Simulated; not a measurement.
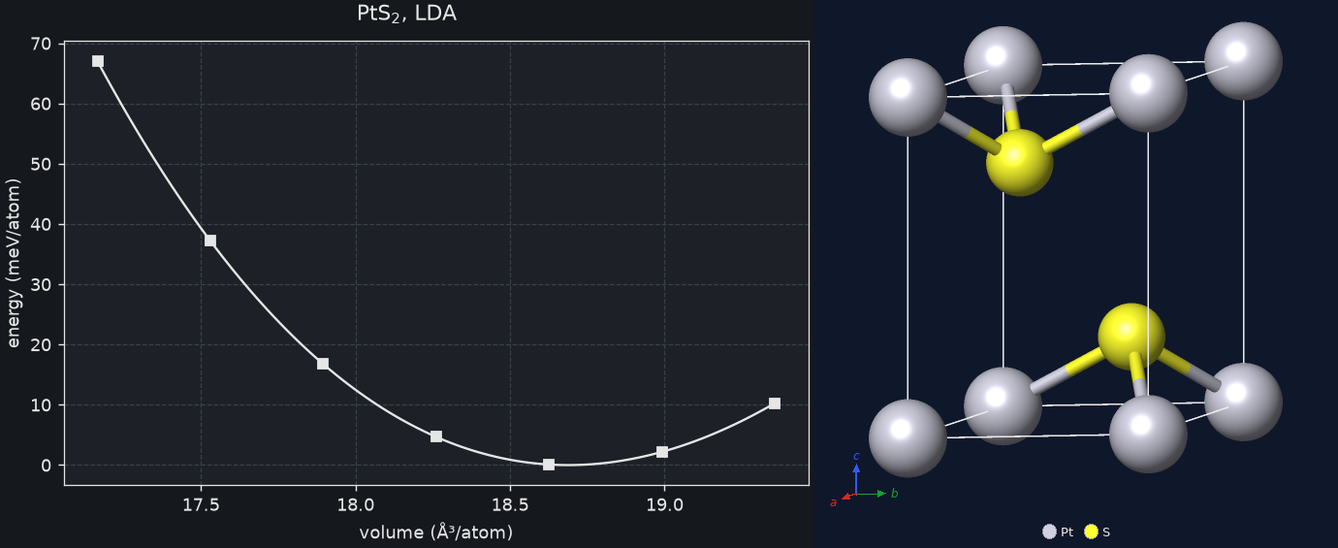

The picture above shows the energy against volume for PtS₂, space group P-3m1 (No. 164). The conventional cell is drawn beside the plot.

Starting cell:
```
CELL_PARAMETERS angstrom
3.54320 0.00000 0.00000
-1.77160 3.06850 0.00000
0.00000 0.00000 5.03880
ATOMIC_POSITIONS crystal
Pt 0.00000 0.00000 0.00000
S 0.66667 0.33333 0.77300
S 0.33333 0.66667 0.22700
```

Computed with an electronic-structure code: plane-wave DFT, no spin polarisation; energies at scaled volumes of the given cell, shape and fractions fixed, counted from the fit's minimum, third-order Birch-Murnaghan fit. Level: LDA.

k mesh 9×9×5; occupations Fermi–Dirac; smearing width 0.05 eV; potentials built-in PAW; wave cutoff 420 eV; density cutoff 1680 eV.

From this curve and the settings, what does the calculation give for the pressure at the same points?

The pressure falls from 15.30 GPa at volume 17.17 Å³/atom to −4.76 GPa at 19.36 Å³/atom, and changes sign near 18.69 Å³/atom.

```json
{"volume (Å³/atom)": "17.17", "pressure (GPa)": "15.30"}
{"volume (Å³/atom)": "17.53", "pressure (GPa)": "10.95"}
{"volume (Å³/atom)": "17.90", "pressure (GPa)": "7.06"}
{"volume (Å³/atom)": "18.26", "pressure (GPa)": "3.59"}
{"volume (Å³/atom)": "18.63", "pressure (GPa)": "0.49"}
{"volume (Å³/atom)": "18.99", "pressure (GPa)": "-2.29"}
{"volume (Å³/atom)": "19.36", "pressure (GPa)": "-4.76"}
```

Caveats: spin-orbit coupling left out, heavy elements; shape and atomic fractions are frozen while scaling, which makes layered, chain and framework solids too stiff.

Cost: the LDA equation of state behind this (3 atoms in its input) needed 8.3 s (wall time) on 2 threads of Arm Neoverse V2. The host was shared, and the program was a development build.
